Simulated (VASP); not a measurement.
# NaI: optical-spectrum calculation (part 3 of 4)

The same run, continued: NaI (Fm-3m, 8 atoms in the cell); Kohn-Sham DFT of a periodic cell, PBE with D3, VASP PAW PBE potentials, materialsproject, no spin polarisation (VASP 6.6.1); cutoff 520 eV, 5×5×5 k-mesh, fermi-dirac of 0.05 eV. The structure derives from an entry of the Crystallography Open Database. It belongs to a series of runs on one base structure; here: volume scaled by 0.88.

Geometry of the input (Å; fractional positions):
```
6.2028  0.0000  0.0000
0.0000  6.2028  0.0000
0.0000  0.0000  6.2028
I  0.5000  0.0000  0.0000
I  0.0000  0.5000  0.0000
I  0.0000  0.0000  0.5000
I  0.5000  0.5000  0.5000
Na 0.0000  0.0000  0.0000
Na 0.0000  0.5000  0.5000
Na 0.5000  0.0000  0.5000
Na 0.5000  0.5000  0.0000
```

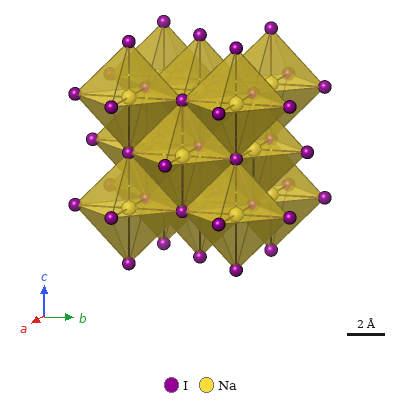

The structure (polyhedral view of the cell of the calculation, seen slightly off an axis; polyhedra are completed across the faces of the cell).

Parts of OUTCAR, continued:
```
    30.14935     0.78831     0.78831     0.78831     0.00000    -0.00000     0.00000
    30.57399     0.80379     0.80379     0.80379    -0.00000    -0.00000    -0.00000
    30.99863     0.80752     0.80752     0.80752     0.00000     0.00000    -0.00000
    31.42327     0.79935     0.79935     0.79935     0.00000     0.00000    -0.00000
    31.84790     0.82118     0.82118     0.82118     0.00000     0.00000    -0.00000
    32.27254     0.82372     0.82372     0.82372     0.00000     0.00000    -0.00000
    32.69718     0.84191     0.84191     0.84191     0.00000     0.00000     0.00000
    33.12182     0.84921     0.84921     0.84921    -0.00000    -0.00000    -0.00000
    33.54646     0.81950     0.81950     0.81950     0.00000     0.00000     0.00000
    33.97110     0.82729     0.82729     0.82729     0.00000    -0.00000     0.00000
    34.39574     0.81634     0.81634     0.81634     0.00000    -0.00000     0.00000
    34.82038     0.81773     0.81773     0.81773    -0.00000    -0.00000     0.00000
    35.24501     0.83290     0.83290     0.83290     0.00000     0.00000     0.00000
    35.66965     0.84114     0.84114     0.84114     0.00000    -0.00000     0.00000
    36.09429     0.84883     0.84883     0.84883     0.00000    -0.00000     0.00000
    36.51893     0.85473     0.85473     0.85473     0.00000    -0.00000     0.00000
    36.94357     0.85978     0.85978     0.85978     0.00000    -0.00000     0.00000
    37.36821     0.86428     0.86428     0.86428     0.00000    -0.00000     0.00000
    37.79285     0.86838     0.86838     0.86838     0.00000    -0.00000     0.00000
    38.21748     0.87217     0.87217     0.87217     0.00000     0.00000     0.00000
    38.64212     0.87571     0.87571     0.87571     0.00000     0.00000     0.00000
    39.06676     0.87904     0.87904     0.87904     0.00000     0.00000     0.00000
    39.49140     0.88218     0.88218     0.88218     0.00000     0.00000     0.00000
    39.91604     0.88517     0.88517     0.88517     0.00000     0.00000     0.00000
    40.34068     0.88801     0.88801     0.88801     0.00000     0.00000     0.00000
    40.76532     0.89071     0.89071     0.89071     0.00000     0.00000     0.00000
    41.18996     0.89330     0.89330     0.89330     0.00000     0.00000     0.00000
    41.61459     0.89578     0.89578     0.89578     0.00000     0.00000     0.00000
    42.03923     0.89816     0.89816     0.89816     0.00000     0.00000     0.00000

  frequency dependent IMAGINARY DIELECTRIC FUNCTION (independent particle, no local field effects) current-current
     E(ev)      X         Y         Z        XY        YZ        ZX
  --------------------------------------------------------------------------------------------------------------
     0.00000    13.34426    13.34426    13.34426    -0.00000     0.00000     0.00000
     0.42464     0.67233     0.67233     0.67233    -0.00000     0.00000     0.00000
     0.84928     0.34407     0.34407     0.34407    -0.00000     0.00000     0.00000
     1.27392     0.23866     0.23866     0.23866    -0.00000     0.00000     0.00000
     1.69855     0.18963     0.18963     0.18963    -0.00000     0.00000     0.00000
     2.12319     0.16408     0.16408     0.16408    -0.00000     0.00000     0.00000
     2.54783     0.15166     0.15166     0.15166    -0.00000     0.00000     0.00000
     2.97247     0.14914     0.14914     0.14914    -0.00000     0.00000     0.00000
     3.39711     0.15857     0.15857     0.15857    -0.00000     0.00000     0.00000
     3.82175     0.25479     0.25479     0.25479    -0.00000     0.00000     0.00000
     4.24639     0.29010     0.29010     0.29010    -0.00000     0.00000     0.00000
     4.67103     1.26789     1.26789     1.26789     0.00000     0.00000    -0.00000
     5.09566     2.22381     2.22381     2.22381     0.00000     0.00000     0.00000
     5.52030     2.64214     2.64214     2.64214    -0.00000    -0.00000     0.00000
     5.94494    10.63406    10.63406    10.63406    -0.00000     0.00000    -0.00000
     6.36958    10.88008    10.88008    10.88008     0.00000     0.00000     0.00000
     6.79422     7.07016     7.07016     7.07016    -0.00000    -0.00000     0.00000
     7.21886     5.87392     5.87392     5.87392     0.00000    -0.00000    -0.00000
     7.64350     7.43942     7.43942     7.43942     0.00000    -0.00000     0.00000
     8.06814     7.28879     7.28879     7.28879     0.00000     0.00000    -0.00000
     8.49277     4.98110     4.98110     4.98110     0.00000     0.00000     0.00000
     8.91741     2.91372     2.91372     2.91372    -0.00000     0.00000    -0.00000
     9.34205     3.70658     3.70658     3.70658    -0.00000    -0.00000     0.00000
     9.76669     2.17370     2.17370     2.17370     0.00000     0.00000     0.00000
    10.19133     2.52355     2.52355     2.52355    -0.00000    -0.00000    -0.00000
    10.61597     1.43108     1.43108     1.43108    -0.00000     0.00000     0.00000
    11.04061     0.98809     0.98809     0.98809     0.00000    -0.00000     0.00000
    11.46525     0.97283     0.97283     0.97283     0.00000     0.00000    -0.00000
    11.88988     0.59528     0.59528     0.59528    -0.00000    -0.00000     0.00000
    12.31452     0.70788     0.70788     0.70788     0.00000    -0.00000     0.00000
    12.73916     0.38081     0.38081     0.38081     0.00000     0.00000     0.00000
    13.16380     0.37776     0.37776     0.37776     0.00000    -0.00000     0.00000
    13.58844     0.41113     0.41113     0.41113     0.00000     0.00000    -0.00000
    14.01308     0.18153     0.18153     0.18153    -0.00000     0.00000    -0.00000
    14.43772     0.12061     0.12061     0.12061     0.00000     0.00000    -0.00000
    14.86236     0.02749     0.02749     0.02749    -0.00000     0.00000    -0.00000
    15.28699     0.01966     0.01966     0.01966    -0.00000    -0.00000     0.00000
    15.71163     0.00615     0.00615     0.00615    -0.00000    -0.00000    -0.00000
    16.13627     0.00719     0.00719     0.00719    -0.00000    -0.00000     0.00000
    16.56091     0.01089     0.01089     0.01089    -0.00000    -0.00000    -0.00000
    16.98555     0.01399     0.01399     0.01399    -0.00000    -0.00000    -0.00000
    17.41019     0.00564     0.00564     0.00564    -0.00000    -0.00000    -0.00000
    17.83483     0.01750     0.01750     0.01750    -0.00000    -0.00000    -0.00000
    18.25946     0.00676     0.00676     0.00676     0.00000     0.00000    -0.00000
    18.68410     0.00811     0.00811     0.00811     0.00000     0.00000    -0.00000
    19.10874     0.00886     0.00886     0.00886     0.00000     0.00000    -0.00000
    19.53338     0.00758     0.00758     0.00758     0.00000     0.00000    -0.00000
    19.95802     0.00546     0.00546     0.00546     0.00000     0.00000     0.00000
    20.38266     0.00464     0.00464     0.00464    -0.00000     0.00000    -0.00000
    20.80730     0.00324     0.00324     0.00324    -0.00000    -0.00000     0.00000
    21.23194     0.00175     0.00175     0.00175     0.00000     0.00000    -0.00000
    21.65657     0.00166     0.00166     0.00166    -0.00000    -0.00000    -0.00000
    22.08121     0.00153     0.00153     0.00153    -0.00000    -0.00000     0.00000
    22.50585     0.00105     0.00105     0.00105     0.00000    -0.00000     0.00000
    22.93049     0.00125     0.00125     0.00125    -0.00000    -0.00000     0.00000
    23.35513     0.00074     0.00074     0.00074     0.00000     0.00000    -0.00000
    23.77977     0.00051     0.00051     0.00051     0.00000    -0.00000    -0.00000
    24.20441     0.00050     0.00050     0.00050     0.00000    -0.00000     0.00000
    24.62905     0.00053     0.00053     0.00053     0.00000    -0.00000     0.00000
    25.05368     0.00059     0.00059     0.00059     0.00000    -0.00000     0.00000
    25.47832     0.00070     0.00070     0.00070     0.00000    -0.00000     0.00000
    25.90296     0.00093     0.00093     0.00093     0.00000    -0.00000     0.00000
    26.32760     0.00235     0.00235     0.00235     0.00000    -0.00000     0.00000
    26.75224     0.00608     0.00608     0.00608     0.00000    -0.00000     0.00000
    27.17688     0.02822     0.02822     0.02822     0.00000     0.00000     0.00000
    27.60152     0.06372     0.06372     0.06372    -0.00000     0.00000     0.00000
    28.02616     0.08561     0.08561     0.08561    -0.00000    -0.00000     0.00000
    28.45079     0.05985     0.05985     0.05985    -0.00000    -0.00000     0.00000
    28.87543     0.02613     0.02613     0.02613    -0.00000     0.00000    -0.00000
    29.30007     0.07048     0.07048     0.07048     0.00000    -0.00000     0.00000
    29.72471     0.03800     0.03800     0.03800     0.00000     0.00000    -0.00000
    30.14935     0.01887     0.01887     0.01887    -0.00000    -0.00000    -0.00000
    30.57399     0.04611     0.04611     0.04611     0.00000    -0.00000    -0.00000
    30.99863     0.01720     0.01720     0.01720     0.00000     0.00000    -0.00000
    31.42327     0.02452     0.02452     0.02452     0.00000    -0.00000    -0.00000
    31.84790     0.03324     0.03324     0.03324     0.00000     0.00000    -0.00000
    32.27254     0.02452     0.02452     0.02452    -0.00000     0.00000    -0.00000
    32.69718     0.02023     0.02023     0.02023     0.00000     0.00000     0.00000
    33.12182     0.05124     0.05124     0.05124    -0.00000     0.00000     0.00000
    33.54646     0.04110     0.04110     0.04110    -0.00000    -0.00000     0.00000
    33.97110     0.02410     0.02410     0.02410    -0.00000    -0.00000    -0.00000
    34.39574     0.03026     0.03026     0.03026     0.00000     0.00000    -0.00000
    34.82038     0.02002     0.02002     0.02002    -0.00000    -0.00000    -0.00000
    35.24501     0.00464     0.00464     0.00464    -0.00000    -0.00000     0.00000
    35.66965     0.00071     0.00071     0.00071     0.00000    -0.00000    -0.00000
    36.09429     0.00035     0.00035     0.00035     0.00000    -0.00000    -0.00000
    36.51893     0.00024     0.00024     0.00024     0.00000    -0.00000    -0.00000
    36.94357     0.00018     0.00018     0.00018     0.00000    -0.00000    -0.00000
    37.36821     0.00014     0.00014     0.00014     0.00000    -0.00000    -0.00000
    37.79285     0.00012     0.00012     0.00012     0.00000    -0.00000    -0.00000
    38.21748     0.00010     0.00010     0.00010     0.00000    -0.00000    -0.00000
    38.64212     0.00008     0.00008     0.00008     0.00000    -0.00000    -0.00000
    39.06676     0.00007     0.00007     0.00007     0.00000    -0.00000    -0.00000
    39.49140     0.00006     0.00006     0.00006     0.00000    -0.00000    -0.00000
    39.91604     0.00005     0.00005     0.00005     0.00000    -0.00000    -0.00000
    40.34068     0.00005     0.00005     0.00005     0.00000    -0.00000    -0.00000
    40.76532     0.00004     0.00004     0.00004     0.00000    -0.00000    -0.00000
    41.18996     0.00004     0.00004     0.00004     0.00000    -0.00000    -0.00000
    41.61459     0.00004     0.00004     0.00004     0.00000    -0.00000    -0.00000
    42.03923     0.00003     0.00003     0.00003     0.00000    -0.00000    -0.00000

  frequency dependent      REAL DIELECTRIC FUNCTION (independent particle, no local field effects) current-current
     E(ev)        X           Y           Z          XY          YZ          ZX
  --------------------------------------------------------------------------------------------------------------
     0.00000     3.83262     3.83262     3.83262    -0.00000     0.00000     0.00000
     0.42464     3.84345     3.84345     3.84345    -0.00000     0.00000     0.00000
     0.84928     3.87661     3.87661     3.87661    -0.00000     0.00000     0.00000
     1.27392     3.93397     3.93397     3.93397    -0.00000     0.00000     0.00000
     1.69855     4.01901     4.01901     4.01901    -0.00000     0.00000     0.00000
     2.12319     4.13753     4.13753     4.13753    -0.00000     0.00000     0.00000
     2.54783     4.29913     4.29913     4.29913    -0.00000     0.00000     0.00000
     2.97247     4.52047     4.52047     4.52047    -0.00000     0.00000     0.00000
     3.39711     4.83608     4.83608     4.83608    -0.00000     0.00000     0.00000
     3.82175     5.36981     5.36981     5.36981    -0.00000     0.00000     0.00000
     4.24639     5.76435     5.76435     5.76435    -0.00000     0.00000     0.00000
     4.67103     6.76487     6.76487     6.76487    -0.00000     0.00000     0.00000
     5.09566     7.47039     7.47039     7.47039    -0.00000    -0.00000     0.00000
     5.52030     9.03111     9.03111     9.03111    -0.00000    -0.00000    -0.00000
     5.94494     7.71068     7.71068     7.71068     0.00000    -0.00000     0.00000
     6.36958     4.86711     4.86711     4.86711     0.00000     0.00000    -0.00000
     6.79422    -0.15776    -0.15776    -0.15776    -0.00000    -0.00000    -0.00000
     7.21886     1.65523     1.65523     1.65523     0.00000    -0.00000     0.00000
     7.64350     1.80930     1.80930     1.80930     0.00000     0.00000    -0.00000
     8.06814    -0.04773    -0.04773    -0.04773    -0.00000    -0.00000     0.00000
     8.49277    -4.30972    -4.30972    -4.30972    -0.00000    -0.00000    -0.00000
     8.91741    -1.55338    -1.55338    -1.55338    -0.00000     0.00000     0.00000
     9.34205    -1.83378    -1.83378    -1.83378     0.00000     0.00000     0.00000
     9.76669    -2.45745    -2.45745    -2.45745     0.00000     0.00000    -0.00000
    10.19133    -1.54225    -1.54225    -1.54225     0.00000     0.00000    -0.00000
    10.61597    -1.83306    -1.83306    -1.83306     0.00000    -0.00000     0.00000
    11.04061    -1.66977    -1.66977    -1.66977    -0.00000    -0.00000    -0.00000
    11.46525    -1.41647    -1.41647    -1.41647     0.00000    -0.00000    -0.00000
    11.88988    -1.13171    -1.13171    -1.13171     0.00000     0.00000    -0.00000
    12.31452    -0.95754    -0.95754    -0.95754     0.00000     0.00000    -0.00000
    12.73916    -0.69207    -0.69207    -0.69207     0.00000     0.00000    -0.00000
    13.16380    -0.74333    -0.74333    -0.74333     0.00000     0.00000    -0.00000
    13.58844    -0.48448    -0.48448    -0.48448     0.00000     0.00000    -0.00000
    14.01308    -0.55097    -0.55097    -0.55097     0.00000    -0.00000     0.00000
    14.43772    -0.30091    -0.30091    -0.30091     0.00000    -0.00000    -0.00000
    14.86236    -0.16716    -0.16716    -0.16716     0.00000    -0.00000    -0.00000
    15.28699    -0.07467    -0.07467    -0.07467     0.00000     0.00000    -0.00000
    15.71163     0.04507     0.04507     0.04507     0.00000    -0.00000    -0.00000
    16.13627     0.13093     0.13093     0.13093     0.00000    -0.00000    -0.00000
    16.56091     0.20324     0.20324     0.20324     0.00000    -0.00000    -0.00000
    16.98555     0.24817     0.24817     0.24817     0.00000     0.00000    -0.00000
    17.41019     0.30465     0.30465     0.30465     0.00000    -0.00000    -0.00000
    17.83483     0.34682     0.34682     0.34682     0.00000     0.00000    -0.00000
    18.25946     0.38753     0.38753     0.38753     0.00000     0.00000    -0.00000
    18.68410     0.42529     0.42529     0.42529     0.00000     0.00000    -0.00000
    19.10874     0.45876     0.45876     0.45876     0.00000     0.00000    -0.00000
    19.53338     0.48567     0.48567     0.48567     0.00000     0.00000    -0.00000
    19.95802     0.51239     0.51239     0.51239     0.00000     0.00000    -0.00000
    20.38266     0.54012     0.54012     0.54012     0.00000     0.00000    -0.00000
    20.80730     0.56388     0.56388     0.56388     0.00000     0.00000    -0.00000
    21.23194     0.58590     0.58590     0.58590     0.00000     0.00000    -0.00000
    21.65657     0.60805     0.60805     0.60805     0.00000     0.00000    -0.00000
    22.08121     0.62629     0.62629     0.62629     0.00000     0.00000    -0.00000
    22.50585     0.64415     0.64415     0.64415     0.00000     0.00000    -0.00000
    22.93049     0.66149     0.66149     0.66149     0.00000     0.00000    -0.00000
    23.35513     0.67733     0.67733     0.67733     0.00000     0.00000    -0.00000
    23.77977     0.69283     0.69283     0.69283     0.00000     0.00000    -0.00000
    24.20441     0.70759     0.70759     0.70759     0.00000     0.00000    -0.00000
    24.62905     0.72184     0.72184     0.72184     0.00000     0.00000    -0.00000
    25.05368     0.73581     0.73581     0.73581     0.00000     0.00000    -0.00000
    25.47832     0.74987     0.74987     0.74987     0.00000     0.00000    -0.00000
    25.90296     0.76466     0.76466     0.76466     0.00000     0.00000    -0.00000
    26.32760     0.78131     0.78131     0.78131     0.00000     0.00000    -0.00000
    26.75224     0.80521     0.80521     0.80521     0.00000     0.00000    -0.00000
    27.17688     0.83281     0.83281     0.83281     0.00000    -0.00000    -0.00000
    27.60152     0.81307     0.81307     0.81307     0.00000    -0.00000     0.00000
    28.02616     0.84450     0.84450     0.84450    -0.00000    -0.00000    -0.00000
    28.45079     0.75159     0.75159     0.75159     0.00000     0.00000    -0.00000
    28.87543     0.80037     0.80037     0.80037    -0.00000    -0.00000    -0.00000
    29.30007     0.76243     0.76243     0.76243     0.00000     0.00000    -0.00000
    29.72471     0.79052     0.79052     0.79052     0.00000     0.00000    -0.00000
    30.14935     0.78829     0.78829     0.78829     0.00000    -0.00000    -0.00000
    30.57399     0.80356     0.80356     0.80356     0.00000    -0.00000    -0.00000
    30.99863     0.80751     0.80751     0.80751     0.00000     0.00000    -0.00000
    31.42327     0.79927     0.79927     0.79927     0.00000     0.00000    -0.00000
    31.84790     0.82101     0.82101     0.82101     0.00000     0.00000     0.00000
    32.27254     0.82362     0.82362     0.82362     0.00000     0.00000     0.00000
    32.69718     0.84184     0.84184     0.84184     0.00000     0.00000     0.00000
    33.12182     0.84898     0.84898     0.84898    -0.00000    -0.00000     0.00000
    33.54646     0.81933     0.81933     0.81933     0.00000     0.00000    -0.00000
    33.97110     0.82721     0.82721     0.82721     0.00000    -0.00000    -0.00000
    34.39574     0.81622     0.81622     0.81622     0.00000     0.00000    -0.00000
    34.82038     0.81764     0.81764     0.81764     0.00000     0.00000    -0.00000
    35.24501     0.83288     0.83288     0.83288     0.00000     0.00000    -0.00000
    35.66965     0.84113     0.84113     0.84113     0.00000     0.00000    -0.00000
    36.09429     0.84882     0.84882     0.84882     0.00000     0.00000    -0.00000
    36.51893     0.85472     0.85472     0.85472     0.00000     0.00000    -0.00000
    36.94357     0.85977     0.85977     0.85977     0.00000     0.00000    -0.00000
    37.36821     0.86427     0.86427     0.86427     0.00000     0.00000    -0.00000
    37.79285     0.86837     0.86837     0.86837     0.00000     0.00000    -0.00000
    38.21748     0.87216     0.87216     0.87216     0.00000     0.00000    -0.00000
    38.64212     0.87570     0.87570     0.87570     0.00000     0.00000    -0.00000
    39.06676     0.87903     0.87903     0.87903     0.00000     0.00000    -0.00000
    39.49140     0.88217     0.88217     0.88217     0.00000     0.00000    -0.00000
    39.91604     0.88516     0.88516     0.88516     0.00000     0.00000    -0.00000
    40.34068     0.88799     0.88799     0.88799     0.00000     0.00000    -0.00000
    40.76532     0.89070     0.89070     0.89070     0.00000     0.00000    -0.00000
    41.18996     0.89329     0.89329     0.89329     0.00000     0.00000    -0.00000
    41.61459     0.89577     0.89577     0.89577     0.00000     0.00000    -0.00000
    42.03923     0.89815     0.89815     0.89815     0.00000     0.00000    -0.00000
```

CONTCAR:
```
I  Na
   1.00000000000000
     6.2027804900000003    0.0000000000000000    0.0000000000000000
     0.0000000000000000    6.2027804900000003    0.0000000000000000
     0.0000000000000000    0.0000000000000000    6.2027804900000003
  I               Na
     4     4
Direct
     0.5000000000000000    0.0000000000000000    0.0000000000000000
     0.0000000000000000    0.5000000000000000    0.0000000000000000
     0.0000000000000000    0.0000000000000000    0.5000000000000000
     0.5000000000000000    0.5000000000000000    0.5000000000000000
     0.0000000000000000    0.0000000000000000    0.0000000000000000
     0.0000000000000000    0.5000000000000000    0.5000000000000000
     0.5000000000000000    0.0000000000000000    0.5000000000000000
     0.5000000000000000    0.5000000000000000    0.0000000000000000

  0.00000000E+00  0.00000000E+00  0.00000000E+00
  0.00000000E+00  0.00000000E+00  0.00000000E+00
  0.00000000E+00  0.00000000E+00  0.00000000E+00
  0.00000000E+00  0.00000000E+00  0.00000000E+00
  0.00000000E+00  0.00000000E+00  0.00000000E+00
  0.00000000E+00  0.00000000E+00  0.00000000E+00
  0.00000000E+00  0.00000000E+00  0.00000000E+00
  0.00000000E+00  0.00000000E+00  0.00000000E+00
```

The VASP run behind this (8 atoms in its input) took 1.9 min of wall time on one MPI rank of Intel Xeon Platinum 8488C (Sapphire Rapids). The host was shared, so the time is rough.
